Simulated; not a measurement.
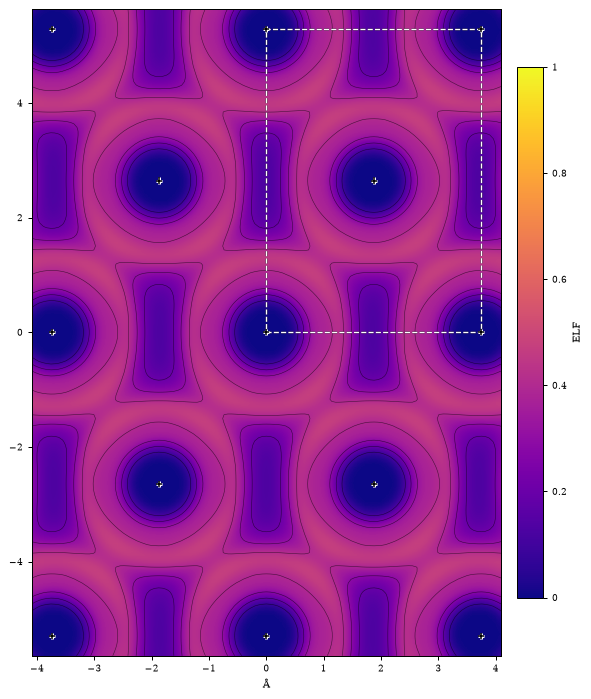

The electron localisation function on a plane through atoms (crosses mark nuclei in the plane).

All numbers below come from Kohn-Sham DFT of a periodic cell, PBE, built-in PAW.

Candidates:
A. Sb, a = 3.74 Å, b = 3.74 Å, c = 3.74 Å, α = 90.00°, β = 90.00°, γ = 90.00°. Space group Im-3m; a cell that goes back to a database of computed crystals (as listed there, or changed since), not necessarily the ambient phase; computed pressure about 3 GPa in this cell.
B. MnS, a = 3.69 Å, b = 3.69 Å, c = 18.10 Å, α = 90.00°, β = 90.00°, γ = 120.00°. Space group Fm-3m; computed pressure about −4 GPa in this cell; spin-polarised.

Q: Which system is this?

A: Candidate A: Sb on the (110) plane of the conventional cell, which holds Sb. Sb–Sb (3.24 Å): the ELF is about 0.40 at the midpoint.

Of two timed runs behind this (PBE single point), the shorter needed 0.62 s of wall time and the longer 5.5 s, on 2 threads of Arm Neoverse V2. The hosts were shared, so the times are rough. The program was a development build.
